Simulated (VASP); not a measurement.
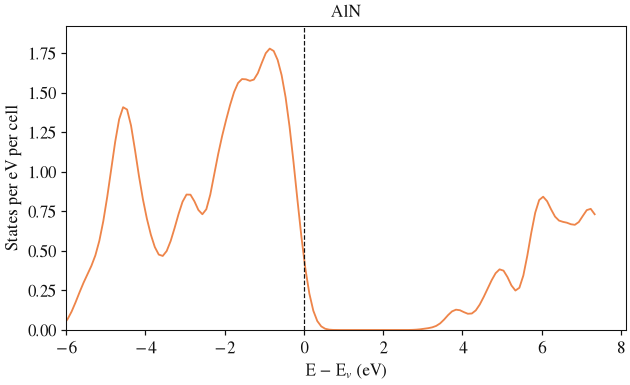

Density of states. Energies are counted from the top of the valence band. The DOS curve is built from the levels of the k mesh with Gaussians 0.55 eV wide, which also blur the band edges; ripples of that width can come from the mesh.

Calculation on zincblende AlN, space group F-43m, 2 atoms in the primitive cell; cubic a = 4.377 Å.

Computed with VASP: LDA, VASP PAW LDA potentials, release 64 (Al, N), no spin polarisation, no spin-orbit coupling, 10×10×10 k mesh, 520 eV cutoff.

Question: Metal or insulator, going by the density of states?

Answer: There is a gap; over the k points computed it is 3.22 eV (indirect; the smallest direct gap on the k mesh is 4.18 eV).

LDA, GGA and most meta-GGA functionals understate gaps. The cell is at −4 GPa in this functional. The usual form of AlN is wurtzite. The cell was derived from a database entry in an earlier step, so it needn't be the measured one.

The LDA band structure behind this (2 atoms in its input) took 12 s of wall time on one MPI rank of Intel Xeon Platinum 8488C (Sapphire Rapids). Command: `mpirun -np 1 vasp_std > vasp.out`. The host was shared, so the time is rough.
